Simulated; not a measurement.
**Zn2SnO4: density, localisation and related maps**

Zn2SnO4, 56 atoms, a = 8.64 Å, b = 8.64 Å, c = 8.64 Å, α = 90.00°, β = 90.00°, γ = 90.00°.

Space group Fd-3m; a cell that goes back to a database of computed crystals (as listed there, or changed since), not necessarily the ambient phase.

Computed with an electronic-structure code, DFT PBEsol, scalar-relativistic, plane waves, PAW.

The density is the valence pseudo-density of a PAW calculation; it isn't the true density close to the nuclei.

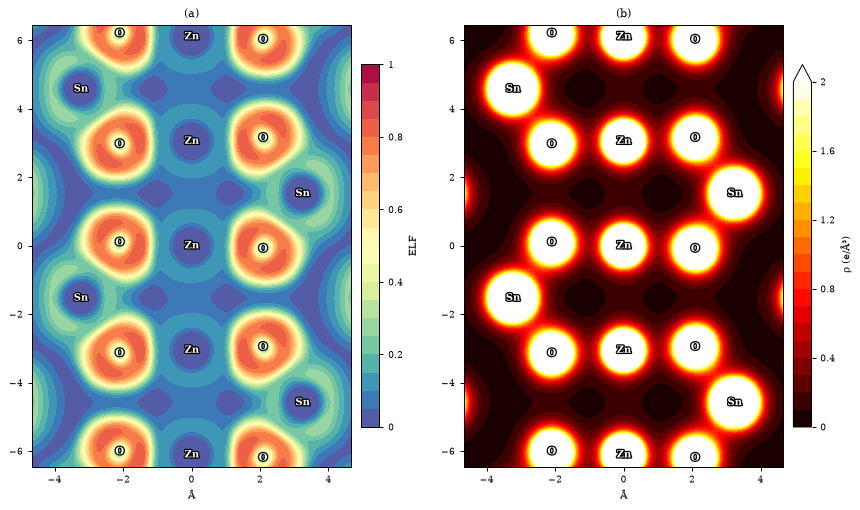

Figure 1. (a) ELF; (b) valence pseudo-density on the (110) plane of the conventional cell.

### What do the fields say about this system?

Atoms in the plane: Zn, Sn and O. Sn–O (1.98 Å): the density is about 0.8 e/Å³ at the midpoint; the ELF peaks at about 0.80 in the valence shell of O, 0.6 Å from its nucleus, and is about 0.30 at the midpoint (no shared electron pair shows on this line). Zn–O (2.10 Å): ρ at the midpoint is about 0.45 e/Å³; the ELF peaks at about 0.85 in the valence shell of O, 0.6 Å from its nucleus, and is about 0.20 at the midpoint; no shared electron pair shows on this line. Between the atoms the lowest density in this plane is 0.009 e/Å³.

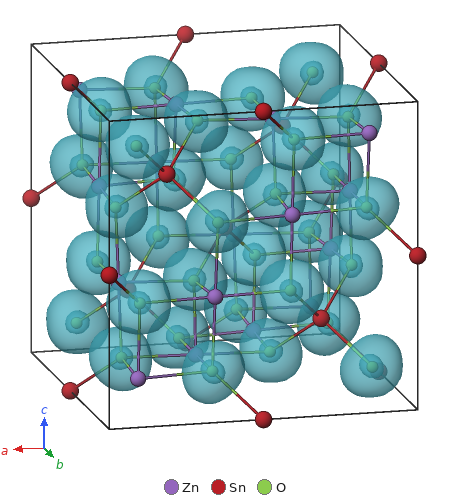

Figure 2. Isosurface of the ELF at 0.65 (cyan), seen at an oblique angle. Core shells and regions of very low density are left out. Sticks mark near contacts.

### Where are the electrons localised?

The surface consists of 32 regions wrapped around O (the valence shell of each), counted in one cell of 56 atoms. Any copies at cell faces, edges or corners count once.

### Does the calculation make it a metal, or give it a gap?

It is gapped, with a Kohn–Sham gap of 0.44 eV at the computed k-points (the band edges may lie off the mesh, which would make the gap smaller).

Run time: the PBEsol cell relaxation behind this (14 atoms in its input) took 56 s on 4 threads of Arm Neoverse V1, with a peak memory of 0.83 GiB. Launch command: `dft run input.yaml --threads 4 --pin off --max-ram 12288MiB --backend cpu --events-out ev --progress --plain --runs-dir out`. The host was shared, and the program was a development build.
